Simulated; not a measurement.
## Single-point calculation of TaGe$_{4}$Sb$_{15}$Te$_{28}$ (part 2 of 2)

TaGe$_{4}$Sb$_{15}$Te$_{28}$ (defect cell, 48 atoms in the cell); DFT PBE, scalar-relativistic, plane waves, PAW, spin-polarised; cutoff 420 eV, 3×3×1 k-mesh, Gaussian smearing of 0.05 eV, collinear spins. The structure derives from a Materials Project entry.

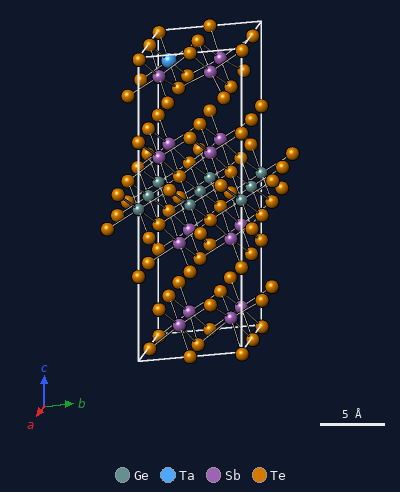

**Figure 1.** The structure as given in the input (ball-and-stick view of the cell of the calculation, seen slightly off an axis; bonded neighbours outside the cell are drawn too). An atom can appear more than once, as a periodic image.

## Log, continued
```
--- Forces (eV/Å), atoms counted from 1 ---
  atom   1  Ge     0.00618937     0.00317043     0.00012191
  atom   2  Ge    -0.00018123     0.00014052    -0.00550981
  atom   3  Ge    -0.00597431     0.00363060     0.00018420
  atom   4  Ge    -0.00006940    -0.00780794     0.00015762
  atom   5  Ta    -0.00060753    -0.00077650    -0.00560414
  atom   6  Sb    -0.00179240     0.00084615     0.00095866
  atom   7  Sb    -0.00024359     0.00059568     0.00229262
  atom   8  Sb     0.00076879     0.00141751     0.00233463
  atom   9  Sb     0.00070068     0.00004313    -0.00009065
  atom  10  Sb     0.00001012     0.00082435    -0.00007783
  atom  11  Sb    -0.00053219     0.00003814    -0.00004293
  atom  12  Sb     0.00004155    -0.00000984     0.00402005
  atom  13  Sb     0.00170180    -0.00243892     0.00014119
  atom  14  Sb    -0.00085563     0.00331692     0.00030868
  atom  15  Sb    -0.00290933    -0.00123349    -0.00010735
  atom  16  Sb     0.00190938     0.00050834    -0.00914119
  atom  17  Sb     0.00010873    -0.00004157     0.00100917
  atom  18  Sb    -0.00094258    -0.00056440    -0.00421740
  atom  19  Sb    -0.00011329     0.00127557    -0.00443227
  atom  20  Sb     0.00085738    -0.00080129    -0.00434032
  atom  21  Te     0.00548552    -0.00206287     0.00058078
  atom  22  Te     0.00056123     0.00195159    -0.00061012
  atom  23  Te    -0.00366668    -0.00208858    -0.00003132
  atom  24  Te     0.00014252    -0.00037395    -0.00640926
  atom  25  Te     0.00016057    -0.00004410    -0.00222360
  atom  26  Te    -0.00179613    -0.00094279     0.00125483
  atom  27  Te    -0.00004453     0.00097317     0.00115850
  atom  28  Te     0.00101525    -0.00018365     0.00030695
  atom  29  Te     0.00441231     0.00254128    -0.00384012
  atom  30  Te     0.00017684    -0.00041022     0.00136629
  atom  31  Te    -0.00443597     0.00230688    -0.00392114
  atom  32  Te     0.00008648    -0.00482556    -0.00423293
  atom  33  Te    -0.00004016     0.00016542    -0.00102274
  atom  34  Te    -0.00328080    -0.00192922    -0.00016116
  atom  35  Te    -0.00015012     0.00374877     0.00007209
  atom  36  Te     0.00345123    -0.00172068     0.00002983
  atom  37  Te     0.00373801    -0.00185200     0.00671703
  atom  38  Te    -0.00006029     0.00387426     0.00675104
  atom  39  Te    -0.00377975    -0.00201224     0.00662513
  atom  40  Te    -0.00006160    -0.00008756     0.00398553
  atom  41  Te     0.00098742     0.00001352     0.00615796
  atom  42  Te     0.00058416     0.00005647    -0.00009616
  atom  43  Te    -0.00207650     0.00065014     0.00410308
  atom  44  Te     0.00054493     0.00011530     0.00561413
  atom  45  Te     0.00445255     0.00257648    -0.00083108
  atom  46  Te     0.00004711     0.00006783     0.00205415
  atom  47  Te    -0.00450275     0.00243861    -0.00071382
  atom  48  Te    -0.00001687    -0.00507945    -0.00065533
  max |Σ_I F_I| component: 6.65e-6 eV/Å
--- Band table (eV; the first three rows and the last of 10) ---
  k-point 0 ↑: bands = ["-59.7681", "-28.3843", "-28.3836", "-28.3832", "-28.3711", "-28.3707", "-28.3695", "-28.3692", "-28.3687", "-28.3683", ... 179 levels left out ..., "-20.8849", "-20.8848", "-20.8843", "-20.8823", "-20.8812", "-20.8812", "-20.8806", "-20.8806", "-20.8801", "-20.8801", "-20.8793", "-20.8793", "-20.8793", "-20.8788", "-20.8787", "-20.8303", "-20.8267", "-20.8259", "-20.8249", "-20.8242", "-20.8214", "-20.8213", "-20.8187", "-20.8178", "-20.8123", "-20.8111", "-20.8095", "-20.8085", "-20.8082",
      "-20.8071", "-16.1469", "-16.1468", "-16.1428", "-16.1403", "-16.1401", "-16.1401", "-16.1395", "-16.1395", "-16.1380", "-16.1376", "-16.1376", "-16.1355", "-16.1347", "-16.1347", "-16.1329", "-16.1324", "-16.1324", "-16.1314", "-16.1314", "-16.1305", "-4.2855", "-4.2087", "-4.0234", "-3.7304", "-3.3024", "-2.7661", "-2.6189", "-2.6181", "-2.5763", "-2.5525", "-2.5225", "-2.5218", "-2.5103", "-2.5100", "-2.5063", "-2.4748", "-2.4748", "-2.4689", "-2.4526",
      "-2.4501", "-2.4499", "-2.3977", "-2.3967", "-2.3716", "-2.3296", "-2.3294", "-2.3262", "-2.2876", "-0.8593", "-0.8589", "-0.6814", "-0.6793", "-0.6793", "-0.6286", "-0.5115", "-0.5115", "-0.4982", "-0.2644", "-0.2640", "0.0211", "0.0448", "0.7429", "0.7430", "0.7434", "0.8962", "1.1092", "2.5742", "3.2906", "3.2906", "3.2985", "3.4516", "3.4517", "3.4740", "3.9929", "4.0294", "4.0294", "4.1641", "4.7324", "4.7326",
      "4.7629", "4.7632", "4.8846", "4.9083", "5.0065", "5.0067", "5.0895", "5.1659", "5.2290", "5.2291", "5.2456", "5.3397", "5.3402", "5.4160", "5.4162", "5.4466", "5.4853", "5.4855", "5.5273", "5.5280", "5.5397", "5.5398", "5.8145", "5.9393", "5.9398", "6.0005", "6.0418", "6.0421", "6.1696", "6.1697", "6.2936", "6.3497", "6.3498", "6.3643", "6.3656", "6.5083", "6.5086", "6.5402", "6.7744", "6.7748",
      "6.8346", "6.8440", "6.8440", "6.8771", "6.8773", "6.9593", "6.9870", "6.9872", "7.1238", "7.1241", "7.1472", "7.1482", "7.1668", "7.2878", "7.2878", "7.3576", "7.3581", "7.3634", "7.3978", "7.3979", "7.4060", "7.4917", "7.5417", "7.5418", "7.5792", "7.5793", "7.6419", "7.8027", "7.8405", "7.8406", "8.1345", "8.4845", "8.9023", "8.9033", "8.9534", "9.2035", "9.2911", "9.2912", "9.3089", "9.4006",
      "9.4476", "9.4477", "9.4667", "9.4668", "9.5443", "9.7082", "9.7085", "9.7944", "9.8230", "9.8230", "9.8731"]
  k-point 1 ↑: bands = ["-59.7681", "-28.3841", "-28.3837", "-28.3833", "-28.3709", "-28.3707", "-28.3697", "-28.3691", "-28.3688", "-28.3684", ... 179 levels left out ..., "-20.8850", "-20.8841", "-20.8838", "-20.8821", "-20.8818", "-20.8818", "-20.8811", "-20.8808", "-20.8804", "-20.8801", "-20.8799", "-20.8796", "-20.8794", "-20.8792", "-20.8789", "-20.8295", "-20.8271", "-20.8259", "-20.8249", "-20.8237", "-20.8219", "-20.8208", "-20.8191", "-20.8180", "-20.8122", "-20.8110", "-20.8094", "-20.8090", "-20.8083",
      "-20.8071", "-16.1467", "-16.1467", "-16.1427", "-16.1400", "-16.1398", "-16.1398", "-16.1395", "-16.1392", "-16.1384", "-16.1381", "-16.1376", "-16.1353", "-16.1348", "-16.1347", "-16.1327", "-16.1324", "-16.1321", "-16.1318", "-16.1315", "-16.1309", "-4.0415", "-3.9651", "-3.7877", "-3.5157", "-3.3614", "-3.2858", "-3.1374", "-3.1030", "-2.9128", "-2.8048", "-2.7884", "-2.7159", "-2.7128", "-2.6167", "-2.6157", "-2.6119", "-2.5071", "-2.4849", "-2.4535",
      "-2.4342", "-2.3257", "-2.3243", "-2.2589", "-2.2390", "-2.1836", "-2.1502", "-2.1207", "-2.1161", "-0.6944", "-0.5829", "-0.5456", "-0.5360", "-0.4787", "-0.4736", "-0.3420", "-0.3149", "-0.1542", "-0.0682", "0.0163", "0.0671", "0.1916", "0.6363", "0.6366", "0.7140", "0.9167", "1.1412", "2.0800", "3.5896", "3.5932", "3.6245", "3.6304", "3.7578", "3.8964", "4.1826", "4.2592", "4.2711", "4.2982", "4.3120", "4.3923",
      "4.4541", "4.5132", "4.6442", "4.6682", "4.8074", "4.8292", "4.8642", "4.8653", "4.9158", "4.9608", "4.9899", "5.1423", "5.1942", "5.2973", "5.3741", "5.4241", "5.4411", "5.4489", "5.4935", "5.5354", "5.6244", "5.6675", "5.6891", "5.7505", "5.7508", "5.7790", "5.8067", "5.8070", "5.8437", "5.8999", "5.9602", "6.0525", "6.1320", "6.1390", "6.1735", "6.1843", "6.2465", "6.2567", "6.3814", "6.4337",
      "6.4873", "6.5517", "6.5640", "6.6453", "6.7409", "6.8008", "6.8276", "6.8300", "7.0411", "7.0457", "7.1118", "7.1131", "7.1726", "7.2677", "7.2878", "7.3298", "7.4725", "7.4924", "7.5286", "7.5390", "7.5989", "7.6762", "7.6956", "7.7271", "7.8182", "7.8893", "7.9318", "8.0097", "8.0637", "8.1447", "8.1798", "8.3345", "8.9767", "9.0249", "9.0642", "9.3753", "9.4468", "9.5756", "9.5759", "9.6159",
      "9.6750", "9.6976", "9.7124", "9.7269", "9.8246", "9.8276", "9.8878", "9.8961", "9.9239", "10.0144", "10.0979"]
  k-point 2 ↑: bands = ["-59.7681", "-28.3842", "-28.3836", "-28.3833", "-28.3711", "-28.3704", "-28.3698", "-28.3691", "-28.3687", "-28.3684", ... 179 levels left out ..., "-20.8850", "-20.8841", "-20.8839", "-20.8822", "-20.8818", "-20.8818", "-20.8811", "-20.8808", "-20.8804", "-20.8801", "-20.8799", "-20.8797", "-20.8793", "-20.8792", "-20.8789", "-20.8294", "-20.8275", "-20.8257", "-20.8245", "-20.8241", "-20.8217", "-20.8208", "-20.8194", "-20.8178", "-20.8120", "-20.8112", "-20.8094", "-20.8089", "-20.8083",
      "-20.8071", "-16.1467", "-16.1467", "-16.1427", "-16.1400", "-16.1398", "-16.1398", "-16.1395", "-16.1392", "-16.1384", "-16.1381", "-16.1376", "-16.1353", "-16.1348", "-16.1347", "-16.1327", "-16.1324", "-16.1321", "-16.1318", "-16.1315", "-16.1309", "-4.0415", "-3.9651", "-3.7877", "-3.5158", "-3.3615", "-3.2858", "-3.1373", "-3.1030", "-2.9126", "-2.8046", "-2.7885", "-2.7159", "-2.7128", "-2.6167", "-2.6157", "-2.6119", "-2.5069", "-2.4848", "-2.4537",
      "-2.4343", "-2.3257", "-2.3244", "-2.2589", "-2.2392", "-2.1835", "-2.1501", "-2.1208", "-2.1162", "-0.6944", "-0.5832", "-0.5457", "-0.5360", "-0.4787", "-0.4736", "-0.3419", "-0.3148", "-0.1541", "-0.0687", "0.0163", "0.0671", "0.1922", "0.6364", "0.6367", "0.7140", "0.9167", "1.1410", "2.0798", "3.5897", "3.5933", "3.6246", "3.6305", "3.7577", "3.8963", "4.1827", "4.2592", "4.2711", "4.2982", "4.3119", "4.3924",
      "4.4543", "4.5133", "4.6438", "4.6687", "4.8073", "4.8295", "4.8641", "4.8652", "4.9158", "4.9610", "4.9899", "5.1424", "5.1942", "5.2972", "5.3742", "5.4238", "5.4411", "5.4489", "5.4936", "5.5354", "5.6244", "5.6676", "5.6888", "5.7504", "5.7507", "5.7789", "5.8065", "5.8069", "5.8439", "5.9000", "5.9600", "6.0524", "6.1319", "6.1390", "6.1735", "6.1842", "6.2464", "6.2565", "6.3812", "6.4336",
      "6.4873", "6.5519", "6.5640", "6.6452", "6.7411", "6.8007", "6.8278", "6.8299", "7.0411", "7.0456", "7.1120", "7.1131", "7.1724", "7.2676", "7.2880", "7.3298", "7.4728", "7.4921", "7.5287", "7.5391", "7.5987", "7.6762", "7.6957", "7.7272", "7.8180", "7.8892", "7.9318", "8.0098", "8.0637", "8.1447", "8.1799", "8.3344", "8.9766", "9.0244", "9.0652", "9.3752", "9.4467", "9.5758", "9.5760", "9.6160",
      "9.6751", "9.6975", "9.7123", "9.7269", "9.8243", "9.8277", "9.8877", "9.8960", "9.9240", "10.0143", "10.0980"]
  k-point 4 ↓: bands = ["-59.3571", "-28.3811", "-28.3807", "-28.3803", "-28.3671", "-28.3668", "-28.3661", "-28.3660", "-28.3657", "-28.3653", ... 179 levels left out ..., "-20.8841", "-20.8831", "-20.8830", "-20.8813", "-20.8810", "-20.8809", "-20.8803", "-20.8798", "-20.8794", "-20.8790", "-20.8789", "-20.8786", "-20.8783", "-20.8780", "-20.8778", "-20.8206", "-20.8175", "-20.8170", "-20.8119", "-20.8109", "-20.8100", "-20.8085", "-20.8084", "-20.8079", "-20.7935", "-20.7918", "-20.7917", "-20.7905", "-20.7901",
      "-20.7893", "-16.1464", "-16.1463", "-16.1422", "-16.1398", "-16.1396", "-16.1394", "-16.1391", "-16.1387", "-16.1379", "-16.1376", "-16.1371", "-16.1347", "-16.1342", "-16.1340", "-16.1324", "-16.1320", "-16.1317", "-16.1315", "-16.1312", "-16.1306", "-4.0244", "-3.9540", "-3.7845", "-3.4930", "-3.3453", "-3.2786", "-3.1348", "-3.1018", "-2.8954", "-2.7905", "-2.7733", "-2.7139", "-2.7098", "-2.6160", "-2.6138", "-2.6107", "-2.4974", "-2.4836", "-2.4480",
      "-2.4312", "-2.3256", "-2.3240", "-2.2610", "-2.2407", "-2.1832", "-2.1534", "-2.1203", "-2.1162", "-0.6443", "-0.5573", "-0.5422", "-0.5276", "-0.4745", "-0.4687", "-0.2901", "-0.2726", "-0.1474", "-0.0281", "0.0244", "0.0715", "0.2254", "0.6399", "0.6402", "0.7195", "0.9624", "1.1442", "2.0828", "3.6025", "3.6028", "3.6543", "3.6629", "3.7707", "3.9236", "4.2671", "4.2683", "4.2913", "4.3288", "4.3547", "4.4308",
      "4.4692", "4.5704", "4.6833", "4.7033", "4.8361", "4.8496", "4.8670", "4.8745", "4.9276", "4.9769", "5.0217", "5.1761", "5.2133", "5.3141", "5.4069", "5.4465", "5.4583", "5.4665", "5.4995", "5.5497", "5.6486", "5.6979", "5.7132", "5.7653", "5.7704", "5.7859", "5.8218", "5.8539", "5.8711", "5.9151", "6.0159", "6.0864", "6.1433", "6.1494", "6.1767", "6.2040", "6.2791", "6.2943", "6.3962", "6.4663",
      "6.5150", "6.5666", "6.5942", "6.6730", "6.7675", "6.8298", "6.8518", "6.8591", "7.0480", "7.0752", "7.1277", "7.1348", "7.2111", "7.2742", "7.3330", "7.3466", "7.4824", "7.5059", "7.5332", "7.5831", "7.6084", "7.7005", "7.7358", "7.7373", "7.8294", "7.9255", "7.9441", "8.0199", "8.0723", "8.1568", "8.1949", "8.3669", "9.2633", "9.3720", "9.4421", "9.4654", "9.5319", "9.6173", "9.6378", "9.6560",
      "9.7016", "9.7303", "9.7806", "9.8023", "9.8642", "9.8779", "9.9079", "9.9370", "9.9861", "10.0823", "10.1356"]
--- Löwdin populations: 48 sites ---
  site symbol       q [e]    m [muB]
     0     Ge     14.0632     0.0053
     1     Ge     14.0621     0.0045
     2     Ge     14.0632     0.0053
     3     Ge     14.0632     0.0053
     4     Ta     12.6728     1.3285
     5     Sb     14.7184     0.1229
     6     Sb     14.7187     0.1236
     7     Sb     14.7190     0.1243
     8     Sb     14.7025     0.0087
     9     Sb     14.7024     0.0087
    10     Sb     14.7024     0.0087
    11     Sb     14.7041     0.0095
    12     Sb     14.7229     0.0730
    13     Sb     14.7228     0.0728
    14     Sb     14.7228     0.0724
    15     Sb     14.7098     0.0195
    16     Sb     14.7030     0.0029
    17     Sb     14.7008     0.0039
    18     Sb     14.7008     0.0039
    19     Sb     14.7008     0.0039
    20     Te     16.0878    -0.0602
    21     Te     16.0878    -0.0603
    22     Te     16.0875    -0.0603
    23     Te     16.0789    -0.0196
    24     Te     16.1038     0.0206
    25     Te     16.0649     0.0306
    26     Te     16.0648     0.0306
    27     Te     16.0648     0.0305
    28     Te     16.0920     0.0013
    29     Te     16.0810     0.0001
    30     Te     16.0920     0.0013
    31     Te     16.0921     0.0013
    32     Te     16.0451     0.0009
    33     Te     16.0425     0.0010
    34     Te     16.0425     0.0010
    35     Te     16.0425     0.0010
    36     Te     16.0416    -0.0001
    37     Te     16.0416    -0.0001
    38     Te     16.0416    -0.0001
    39     Te     16.0396     0.0001
    40     Te     16.1821    -0.0191
    41     Te     16.1874    -0.0032
    42     Te     16.1821    -0.0192
    43     Te     16.1819    -0.0191
    44     Te     16.1003    -0.0010
    45     Te     16.1115    -0.0010
    46     Te     16.1003    -0.0010
    47     Te     16.1003    -0.0010
  spilling = 0.002620 (of n_electrons = 742.000000)
--- Band densities, each state counted as filled ---
  window                                       electrons  max residual (eV)  cut levels
  e_range: [-0.25, 0.25]             3.333333 + 1.333333             5.5e-6           0
  e_range: [-1.2, 0]                 8.333333 + 6.888889             6.3e-6           0
  e_range: [0, 1.2]                20.111111 + 21.333333             5.5e-6           0
```

## Summary

| quantity | value |
| --- | --- |
| outcome | converged |
| electrons treated | 742 |
| free energy | −319823.6285 eV |
| Fermi energy | 9.045 eV |
| gap on the k-point mesh | none (metallic) |
| net moment of the cell | 1.95 μB |
| integrated absolute moment | 2.36 μB |
| largest force (length of the vector) | 0.009 eV/Å |
| hardware | 8 threads of Arm Neoverse V1, 24 GiB of memory available, shared host |
| wall time | 14 min (CPU time 1.8 h) |
| peak memory | 14 GiB |

Notes on the run: no lower state was ruled out. Spin–orbit coupling is left out, which matters for Ta.
